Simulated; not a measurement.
```
CELL_PARAMETERS angstrom
4.81040 0.00000 0.00000
-2.40520 4.16593 0.00000
0.00000 0.00000 3.89969
ATOMIC_POSITIONS crystal
Y 0.00000 0.00000 0.00000
Ni 0.50000 0.00000 0.50000
Ni 0.50000 0.50000 0.50000
Ni 0.00000 0.50000 0.50000
Ni 0.33333 0.66667 0.00000
Ni 0.66667 0.33333 0.00000
```

Space group P6/mmm; spin-polarised.

Level of theory: DFT PBEsol, scalar-relativistic, plane waves, PAW.

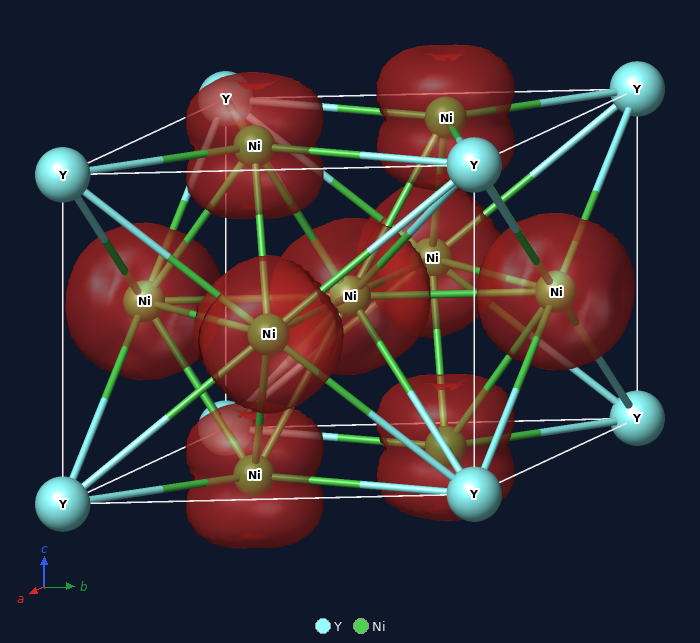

YNi5. Isosurfaces of the magnetisation density (up minus down) at +0.008 (red) and −0.008 e/Å³ (blue), seen slightly off an axis. Sticks mark near contacts.

Which atoms carry the moments, and with what signs?

The largest spin moments sit on Ni: +0.3 μB (×3) in one cell of 6 atoms, with smaller moments on other sites: Ni (up to +0.26 μB): parallel moments (a ferromagnetic arrangement) in this solution. The cell of the calculation (6 atoms) carries 1.4 μB of net spin moment. Only one sign reaches the isovalue.

The PBEsol cell relaxation behind this (6 atoms in its input) took 11 min of wall time on one thread of Arm Neoverse V1, with a peak memory of 1 GiB. The host was shared with other jobs. The program was a development build.
